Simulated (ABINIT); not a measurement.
**Geometry relaxation of BaTiO$_{3}$ (part 3 of 3)**

BaTiO$_{3}$ (Pm-3m, 5 atoms in the cell); Kohn-Sham DFT of a periodic cell, LDA, PseudoDojo NC SR LDA v0.4.1 standard, no spin polarisation (ABINIT 10.8.3); cutoff 1142.88 eV, 5×5×5 k-mesh, fermi-dirac of 0.05 eV. The structure derives from an entry of the Crystallography Open Database.

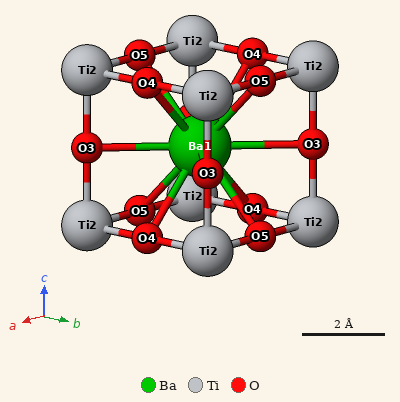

The geometry at step 2 of the log (ball-and-stick view of the cell of the calculation, seen at an oblique angle; atoms are numbered from 1 in the order of the input).

**Output, continued**
```
 Cartesian coordinates (xcart) [bohr]
  3.72090371018453E+00  3.72090371018453E+00  3.72090371018453E+00
  0.00000000000000E+00  0.00000000000000E+00  0.00000000000000E+00
  0.00000000000000E+00  0.00000000000000E+00  3.72090371018453E+00
  0.00000000000000E+00  3.72090371018453E+00  0.00000000000000E+00
  3.72090371018453E+00  0.00000000000000E+00  0.00000000000000E+00
 Reduced coordinates (xred)
  5.00000000000000E-01  5.00000000000000E-01  5.00000000000000E-01
  0.00000000000000E+00  0.00000000000000E+00  0.00000000000000E+00
  0.00000000000000E+00  0.00000000000000E+00  5.00000000000000E-01
  0.00000000000000E+00  5.00000000000000E-01  0.00000000000000E+00
  5.00000000000000E-01  0.00000000000000E+00  0.00000000000000E+00
 Cartesian forces (fcart) [Ha/bohr]; max,rms= 0.00000E+00 0.00000E+00 (free atoms)
 -0.00000000000000E+00 -0.00000000000000E+00 -0.00000000000000E+00
 -0.00000000000000E+00 -0.00000000000000E+00 -0.00000000000000E+00
 -0.00000000000000E+00 -0.00000000000000E+00 -0.00000000000000E+00
 -0.00000000000000E+00 -0.00000000000000E+00 -0.00000000000000E+00
 -0.00000000000000E+00 -0.00000000000000E+00 -0.00000000000000E+00
 Gradient of E wrt nuclear positions in reduced coordinates (gred)
  0.00000000000000E+00  0.00000000000000E+00  0.00000000000000E+00
  0.00000000000000E+00  0.00000000000000E+00  0.00000000000000E+00
  0.00000000000000E+00  0.00000000000000E+00  0.00000000000000E+00
  0.00000000000000E+00  0.00000000000000E+00  0.00000000000000E+00
  0.00000000000000E+00  0.00000000000000E+00  0.00000000000000E+00
 Scale of Primitive Cell (acell) [bohr]
  7.44180742036906E+00  7.44180742036906E+00  7.44180742036905E+00
 Real space primitive translations (rprimd) [bohr]
  7.44180742036906E+00  0.00000000000000E+00  0.00000000000000E+00
  0.00000000000000E+00  7.44180742036906E+00  0.00000000000000E+00
  0.00000000000000E+00  0.00000000000000E+00  7.44180742036905E+00
 Unitary Cell Volume (ucvol) [Bohr^3]=  4.12130998592597E+02
 Angles (23,13,12)= [degrees]
  9.00000000000000E+01  9.00000000000000E+01  9.00000000000000E+01
 Lengths [Bohr]
  7.44180742036906E+00  7.44180742036906E+00  7.44180742036905E+00
 Stress tensor in cartesian coordinates (strten) [Ha/bohr^3]
  4.13328930713719E-07  0.00000000000000E+00  0.00000000000000E+00
  0.00000000000000E+00  4.13328930725862E-07  0.00000000000000E+00
  0.00000000000000E+00  0.00000000000000E+00  4.13328930762291E-07
 Total energy (etotal) [Ha]= -1.37398896840239E+02

 Difference of energy with previous step (new-old):
           Absolute (Ha)=-4.66966E-06
           Relative     =-3.39862E-08

--- Iteration: ( 5/50) Internal Cycle: (1/1)
--------------------------------------------------------------------------------

---SELF-CONSISTENT-FIELD CONVERGENCE--------------------------------------------

--- !BeginCycle
iteration_state: {dtset: 1, itime: 5, icycle: 1, }
solver: {iscf: 7, nstep: 80, nline: 4, wfoptalg: 0, }
tolerances: {tolvrs: 1.00E-12, }
...

     iter   Etot(hartree)      deltaE(h)  residm     vres2
 ETOT  1  -137.39889663070    -1.374E+02 1.652E-08 2.327E-03
 ETOT  2  -137.39889669750    -6.680E-08 1.220E-08 8.337E-04
 ETOT  3  -137.39889675272    -5.522E-08 3.984E-09 4.018E-04
 ETOT  4  -137.39889684383    -9.110E-08 1.017E-09 1.027E-05
 ETOT  5  -137.39889684577    -1.939E-09 2.926E-11 8.338E-08
 ETOT  6  -137.39889684578    -1.566E-11 5.363E-11 1.978E-08
 ETOT  7  -137.39889684580    -1.796E-11 2.874E-12 7.431E-10
 ETOT  8  -137.39889684580     8.811E-13 1.443E-11 1.539E-11
 ETOT  9  -137.39889684580    -5.315E-12 1.036E-12 1.323E-12
 ETOT 10  -137.39889684579     1.029E-11 4.540E-12 7.157E-13

 At SCF step   10       vres2   =  7.16E-13 < tolvrs=  1.00E-12 =>converged.

 Cartesian components of stress tensor (hartree/bohr^3)
  sigma(1 1)=  6.91870037E-10  sigma(3 2)=  0.00000000E+00
  sigma(2 2)=  6.91870051E-10  sigma(3 1)=  0.00000000E+00
  sigma(3 3)=  6.91870044E-10  sigma(2 1)=  0.00000000E+00

--- !ResultsGS
iteration_state: {dtset: 1, itime: 5, icycle: 1, }
comment   : Summary of ground state results
lattice_vectors:
- [  7.4416534,   0.0000000,   0.0000000, ]
- [  0.0000000,   7.4416534,   0.0000000, ]
- [  0.0000000,   0.0000000,   7.4416534, ]
lattice_lengths: [   7.44165,    7.44165,    7.44165, ]
lattice_angles: [ 90.000,  90.000,  90.000, ] # degrees, (23, 13, 12)
lattice_volume:   4.1210541E+02
convergence: {deltae:  1.029E-11, res2:  7.157E-13, residm:  4.540E-12, diffor: null, }
etotal    :  -1.37398897E+02
entropy   :   0.00000000E+00
fermie    :   2.82243460E-01
cartesian_stress_tensor: # hartree/bohr^3
- [  6.91870037E-10,   0.00000000E+00,   0.00000000E+00, ]
- [  0.00000000E+00,   6.91870051E-10,   0.00000000E+00, ]
- [  0.00000000E+00,   0.00000000E+00,   6.91870044E-10, ]
pressure_GPa:  -2.0356E-05
xred      :
- [  5.0000E-01,   5.0000E-01,   5.0000E-01, Ba]
- [  0.0000E+00,   0.0000E+00,   0.0000E+00, Ti]
- [  0.0000E+00,   0.0000E+00,   5.0000E-01,  O]
- [  0.0000E+00,   5.0000E-01,   0.0000E+00,  O]
- [  5.0000E-01,   0.0000E+00,   0.0000E+00,  O]
cartesian_forces: # hartree/bohr
- [ -0.00000000E+00,  -0.00000000E+00,  -0.00000000E+00, ]
- [ -0.00000000E+00,  -0.00000000E+00,  -0.00000000E+00, ]
- [ -0.00000000E+00,  -0.00000000E+00,  -0.00000000E+00, ]
- [ -0.00000000E+00,  -0.00000000E+00,  -0.00000000E+00, ]
- [ -0.00000000E+00,  -0.00000000E+00,  -0.00000000E+00, ]
force_length_stats: {min:   0.00000000E+00, max:   0.00000000E+00, mean:   0.00000000E+00, }
...

 Integrated electronic density in atomic spheres:
 ------------------------------------------------
 Atom  Sphere_radius  Integrated_density
    1        2.00000          5.30182487
    2        2.00000          9.44279778
    3        2.00000          6.23410085
    4        2.00000          6.23410085
    5        2.00000          6.23410085

---OUTPUT-----------------------------------------------------------------------

 Cartesian coordinates (xcart) [bohr]
  3.72082669472794E+00  3.72082669472794E+00  3.72082669472794E+00
  0.00000000000000E+00  0.00000000000000E+00  0.00000000000000E+00
  0.00000000000000E+00  0.00000000000000E+00  3.72082669472794E+00
  0.00000000000000E+00  3.72082669472794E+00  0.00000000000000E+00
  3.72082669472794E+00  0.00000000000000E+00  0.00000000000000E+00
 Reduced coordinates (xred)
  5.00000000000000E-01  5.00000000000000E-01  5.00000000000000E-01
  0.00000000000000E+00  0.00000000000000E+00  0.00000000000000E+00
  0.00000000000000E+00  0.00000000000000E+00  5.00000000000000E-01
  0.00000000000000E+00  5.00000000000000E-01  0.00000000000000E+00
  5.00000000000000E-01  0.00000000000000E+00  0.00000000000000E+00
 Cartesian forces (fcart) [Ha/bohr]; max,rms= 0.00000E+00 0.00000E+00 (free atoms)
 -0.00000000000000E+00 -0.00000000000000E+00 -0.00000000000000E+00
 -0.00000000000000E+00 -0.00000000000000E+00 -0.00000000000000E+00
 -0.00000000000000E+00 -0.00000000000000E+00 -0.00000000000000E+00
 -0.00000000000000E+00 -0.00000000000000E+00 -0.00000000000000E+00
 -0.00000000000000E+00 -0.00000000000000E+00 -0.00000000000000E+00
 Gradient of E wrt nuclear positions in reduced coordinates (gred)
  0.00000000000000E+00  0.00000000000000E+00  0.00000000000000E+00
  0.00000000000000E+00  0.00000000000000E+00  0.00000000000000E+00
  0.00000000000000E+00  0.00000000000000E+00  0.00000000000000E+00
  0.00000000000000E+00  0.00000000000000E+00  0.00000000000000E+00
  0.00000000000000E+00  0.00000000000000E+00  0.00000000000000E+00
 Scale of Primitive Cell (acell) [bohr]
  7.44165338945588E+00  7.44165338945588E+00  7.44165338945588E+00
 Real space primitive translations (rprimd) [bohr]
  7.44165338945588E+00  0.00000000000000E+00  0.00000000000000E+00
  0.00000000000000E+00  7.44165338945588E+00  0.00000000000000E+00
  0.00000000000000E+00  0.00000000000000E+00  7.44165338945588E+00
 Unitary Cell Volume (ucvol) [Bohr^3]=  4.12105408196386E+02
 Angles (23,13,12)= [degrees]
  9.00000000000000E+01  9.00000000000000E+01  9.00000000000000E+01
 Lengths [Bohr]
  7.44165338945588E+00  7.44165338945588E+00  7.44165338945588E+00
 Stress tensor in cartesian coordinates (strten) [Ha/bohr^3]
  6.91870036956255E-10  0.00000000000000E+00  0.00000000000000E+00
  0.00000000000000E+00  6.91870050834043E-10  0.00000000000000E+00
  0.00000000000000E+00  0.00000000000000E+00  6.91870043895149E-10
 Total energy (etotal) [Ha]= -1.37398896845793E+02

 Difference of energy with previous step (new-old):
           Absolute (Ha)=-5.55477E-09
           Relative     =-4.04280E-11

 At Broyd/MD step   5, gradients are converged :
  max grad (force/stress) = 6.9187E-08 < tolmxf= 2.0000E-05 ha/bohr (free atoms)

================================================================================

 ----iterations are completed or convergence reached----

 Mean square residual over all n,k,spin=   20.763E-15; max=  45.398E-13
 reduced coordinates (array xred) for    5 atoms
       0.500000000000      0.500000000000      0.500000000000
       0.000000000000      0.000000000000      0.000000000000
       0.000000000000      0.000000000000      0.500000000000
       0.000000000000      0.500000000000      0.000000000000
       0.500000000000      0.000000000000      0.000000000000
 rms dE/dt=  0.0000E+00; max dE/dt=  0.0000E+00; dE/dt below (all hartree)
    1       0.000000000000      0.000000000000      0.000000000000
    2       0.000000000000      0.000000000000      0.000000000000
    3       0.000000000000      0.000000000000      0.000000000000
    4       0.000000000000      0.000000000000      0.000000000000
    5       0.000000000000      0.000000000000      0.000000000000

 cartesian coordinates (angstrom) at end:
    1      1.96897669123378     1.96897669123378     1.96897669123378
    2      0.00000000000000     0.00000000000000     0.00000000000000
    3      0.00000000000000     0.00000000000000     1.96897669123378
    4      0.00000000000000     1.96897669123378     0.00000000000000
    5      1.96897669123378     0.00000000000000     0.00000000000000

 cartesian forces (hartree/bohr) at end:
    1     -0.00000000000000    -0.00000000000000    -0.00000000000000
    2     -0.00000000000000    -0.00000000000000    -0.00000000000000
    3     -0.00000000000000    -0.00000000000000    -0.00000000000000
    4     -0.00000000000000    -0.00000000000000    -0.00000000000000
    5     -0.00000000000000    -0.00000000000000    -0.00000000000000
 frms,max,avg= 0.0000000E+00 0.0000000E+00   0.000E+00  0.000E+00  0.000E+00 h/b

 cartesian forces (eV/Angstrom) at end:
    1     -0.00000000000000    -0.00000000000000    -0.00000000000000
    2     -0.00000000000000    -0.00000000000000    -0.00000000000000
    3     -0.00000000000000    -0.00000000000000    -0.00000000000000
    4     -0.00000000000000    -0.00000000000000    -0.00000000000000
    5     -0.00000000000000    -0.00000000000000    -0.00000000000000
 frms,max,avg= 0.0000000E+00 0.0000000E+00   0.000E+00  0.000E+00  0.000E+00 e/A
 length scales=  7.441653389456  7.441653389456  7.441653389456 bohr
              =  3.937953382468  3.937953382468  3.937953382468 angstroms
 Fermi (or HOMO) energy (hartree) =   0.28224   Average Vxc (hartree)=  -0.44884
 Eigenvalues (hartree) for nkpt=  10  k points:
 kpt#   1, nband= 24, wtk=  0.00800, kpt=  0.0000  0.0000  0.0000 (reduced coord)
  -1.79865   -0.93822   -0.93822   -0.93822   -0.65397   -0.36131   -0.33587   -0.33587
  -0.10831   -0.10831   -0.10831    0.16675    0.16675    0.16675    0.20581    0.20581
   0.20581    0.24687    0.24687    0.24687    0.31628    0.31628    0.31628    0.41015
      occupation numbers for kpt#   1
   2.00000    2.00000    2.00000    2.00000    2.00000    2.00000    2.00000    2.00000
   2.00000    2.00000    2.00000    2.00000    2.00000    2.00000    2.00000    2.00000
   2.00000    2.00000    2.00000    2.00000    0.00000    0.00000    0.00000    0.00000
 prteigrs : prtvol=0 or 1, do not print more k-points.

--- !EnergyTerms
iteration_state     : {dtset: 1, itime: 5, icycle: 1, }
comment             : Components of total free energy in Hartree
kinetic             :  6.28283284219209E+01
hartree             :  2.89363472687388E+01
xc                  : -2.78113940961359E+01
Ewald energy        : -1.05364253171844E+02
psp_core            :  5.78707389667558E+00
local_psp           : -9.79429011744187E+01
non_local_psp       : -3.83209799067406E+00
internal            : -1.37398896845737E+02
'-kT*entropy'       : -5.64984757873397E-11
total_energy        : -1.37398896845793E+02
total_energy_eV     : -3.73881445184259E+03
band_energy         : -1.01408512192603E+01
...

 Cartesian components of stress tensor (hartree/bohr^3)
  sigma(1 1)=  6.91870037E-10  sigma(3 2)=  0.00000000E+00
  sigma(2 2)=  6.91870051E-10  sigma(3 1)=  0.00000000E+00
  sigma(3 3)=  6.91870044E-10  sigma(2 1)=  0.00000000E+00

-Cartesian components of stress tensor (GPa)         [Pressure= -2.0356E-05 GPa]
- sigma(1 1)=  2.03555193E-05  sigma(3 2)=  0.00000000E+00
- sigma(2 2)=  2.03555197E-05  sigma(3 1)=  0.00000000E+00
- sigma(3 3)=  2.03555195E-05  sigma(2 1)=  0.00000000E+00

== END DATASET(S) ==============================================================
================================================================================

 -outvars: echo values of variables after computation  --------
            acell      7.4416533895E+00  7.4416533895E+00  7.4416533895E+00 Bohr
           etotal     -1.3739889685E+02
            fcart     -0.0000000000E+00 -0.0000000000E+00 -0.0000000000E+00
                      -0.0000000000E+00 -0.0000000000E+00 -0.0000000000E+00
                      -0.0000000000E+00 -0.0000000000E+00 -0.0000000000E+00
                      -0.0000000000E+00 -0.0000000000E+00 -0.0000000000E+00
                      -0.0000000000E+00 -0.0000000000E+00 -0.0000000000E+00
           strten      6.9187003696E-10  6.9187005083E-10  6.9187004390E-10
                       0.0000000000E+00  0.0000000000E+00  0.0000000000E+00
           xangst      1.9689766912E+00  1.9689766912E+00  1.9689766912E+00
                       0.0000000000E+00  0.0000000000E+00  0.0000000000E+00
                       0.0000000000E+00  0.0000000000E+00  1.9689766912E+00
                       0.0000000000E+00  1.9689766912E+00  0.0000000000E+00
                       1.9689766912E+00  0.0000000000E+00  0.0000000000E+00
             xred      5.0000000000E-01  5.0000000000E-01  5.0000000000E-01
                       0.0000000000E+00  0.0000000000E+00  0.0000000000E+00
                       0.0000000000E+00  0.0000000000E+00  5.0000000000E-01
                       0.0000000000E+00  5.0000000000E-01  0.0000000000E+00
                       5.0000000000E-01  0.0000000000E+00  0.0000000000E+00
 Calculation completed.
```

**Trajectory as extended XYZ (Å, eV, eV/Å), 5 frames, from step=0 to step=4**
```
5
Lattice="4.0060 0.0000 0.0000 0.0000 4.0060 0.0000 0.0000 0.0000 4.0060" Properties=species:S:1:pos:R:3:forces:R:3 step=0 energy=-3738.72016
Ba    2.0030    2.0030    2.0030    0.0000   0.0000   0.0000
Ti    0.0000    0.0000    0.0000    0.0000   0.0000   0.0000
O     0.0000    0.0000    2.0030    0.0000   0.0000   0.0000
O     0.0000    2.0030    0.0000    0.0000   0.0000   0.0000
O     2.0030    0.0000    0.0000    0.0000   0.0000   0.0000
5
Lattice="3.9694 0.0000 0.0000 0.0000 3.9694 0.0000 0.0000 0.0000 3.9694" Properties=species:S:1:pos:R:3:forces:R:3 step=1 energy=-3738.79359
Ba    1.9847    1.9847    1.9847    0.0000   0.0000   0.0000
Ti    0.0000    0.0000    0.0000    0.0000   0.0000   0.0000
O     0.0000    0.0000    1.9847    0.0000   0.0000   0.0000
O     0.0000    1.9847    0.0000    0.0000   0.0000   0.0000
O     1.9847    0.0000    0.0000    0.0000   0.0000   0.0000
5
Lattice="3.9355 0.0000 0.0000 0.0000 3.9355 0.0000 0.0000 0.0000 3.9355" Properties=species:S:1:pos:R:3:forces:R:3 step=2 energy=-3738.81432
Ba    1.9678    1.9678    1.9678    0.0000   0.0000   0.0000
Ti    0.0000    0.0000    0.0000    0.0000   0.0000   0.0000
O     0.0000    0.0000    1.9678    0.0000   0.0000   0.0000
O     0.0000    1.9678    0.0000    0.0000   0.0000   0.0000
O     1.9678    0.0000    0.0000    0.0000   0.0000   0.0000
5
Lattice="3.9380 0.0000 0.0000 0.0000 3.9380 0.0000 0.0000 0.0000 3.9380" Properties=species:S:1:pos:R:3:forces:R:3 step=3 energy=-3738.81445
Ba    1.9690    1.9690    1.9690    0.0000   0.0000   0.0000
Ti    0.0000    0.0000    0.0000    0.0000   0.0000   0.0000
O     0.0000    0.0000    1.9690    0.0000   0.0000   0.0000
O     0.0000    1.9690    0.0000    0.0000   0.0000   0.0000
O     1.9690    0.0000    0.0000    0.0000   0.0000   0.0000
5
Lattice="3.9380 0.0000 0.0000 0.0000 3.9380 0.0000 0.0000 0.0000 3.9380" Properties=species:S:1:pos:R:3:forces:R:3 step=4 energy=-3738.81445
Ba    1.9690    1.9690    1.9690    0.0000   0.0000   0.0000
Ti    0.0000    0.0000    0.0000    0.0000   0.0000   0.0000
O     0.0000    0.0000    1.9690    0.0000   0.0000   0.0000
O     0.0000    1.9690    0.0000    0.0000   0.0000   0.0000
O     1.9690    0.0000    0.0000    0.0000   0.0000   0.0000
```

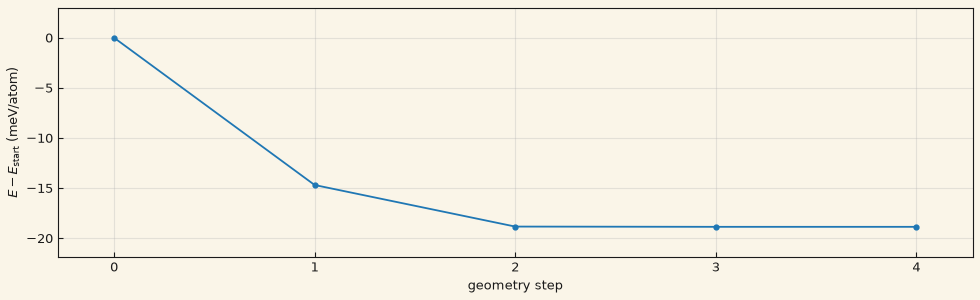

Progress of the relaxation, step by step (steps are counted from 0).

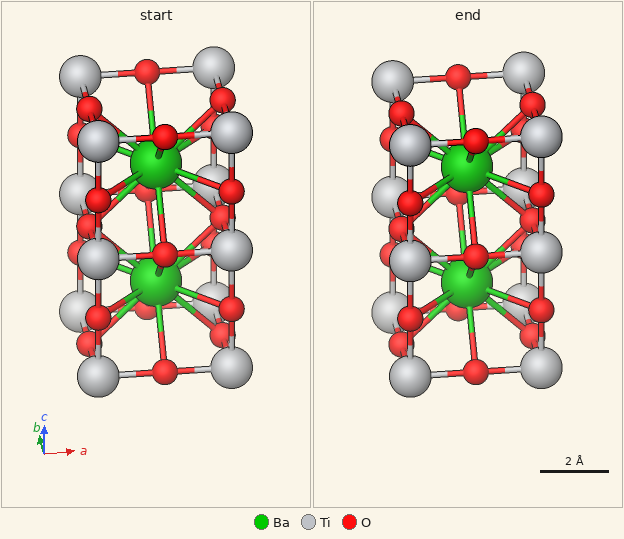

Before (left) and after (right) the relaxation, at one scale (ball-and-stick view of the cell of the calculation, repeated 1 × 1 × 2, seen at an oblique angle). Over 4 geometry steps the energy falls by 18.9 meV per atom. All forces vanish by symmetry, so only the cell relaxes. No atom moves by more than 0.005 Å relative to the cell. The drawn cell changes as follows: a = b = c 4.006 → 3.938 Å (−1.7 %); the volume changes by −5.0 %. Among the contacts that change: Ba1–O3 2.833 → 2.785 Å, Ti2–O3 2.003 → 1.969 Å. The space group stays Pm-3m (No. 221). (Atoms are counted from 1 in the order of the input.)

This output came from the following input.

**Input file**
```
pp_dirpath "./"
pseudos "Ba.upf, Ti.upf, O.upf"

acell 7.5702428553 7.5702428553 7.5702428553
rprim
     1.0000000000     0.0000000000     0.0000000000
     0.0000000000     1.0000000000     0.0000000000
     0.0000000000     0.0000000000     1.0000000000
ntypat 3
znucl 56 22 8
natom 5
typat 1 2 3 3 3
chkprim 0
chksymtnons 0
tolsym 1.0e-6
xred
            1/2            1/2            1/2
            0.0            0.0            0.0
            0.0            0.0            1/2
            0.0            1/2            0.0
            1/2            0.0            0.0

ecut 42.0
ecutsm 0.5

kptopt 1
ngkpt 5 5 5
nshiftk 1
shiftk 0.0 0.0 0.0

ixc 7

nband 24
occopt 3
tsmear 0.00183747

nstep 80
tolvrs 1.0e-12

iomode 3
prteig 0
prtebands 0
prtwf 0
prtden 0

ionmov 2
optcell 2
ntime 50
tolmxf 2.0e-5
dilatmx 1.08
```

Command:
```bash
abinit run.abi > log 2>&1
```

**Summary**

- outcome: converged
- space group (tolerance 0.01 Å): Pm-3m (221)
- electrons treated: 40
- free energy: −3738.8145 eV
- Fermi energy: 7.680 eV
- gap on the k-point mesh: 1.89 eV
- pressure: 0.00 GPa
- final volume: 61.07 Å³
- largest force (length of the vector) at the end: under 0.001 eV/Å
- final cell: a = 3.938 Å, b = 3.938 Å, c = 3.938 Å, α = 90.00°, β = 90.00°, γ = 90.00°
- hardware: 1 thread of Arm Neoverse V2, 24 GiB of memory available, shared host
- wall time: 5.7 min
- peak memory: 0.11 GiB

**Remarks**

Points of doubt noted for this run: dojo041 ba apart from other sets.
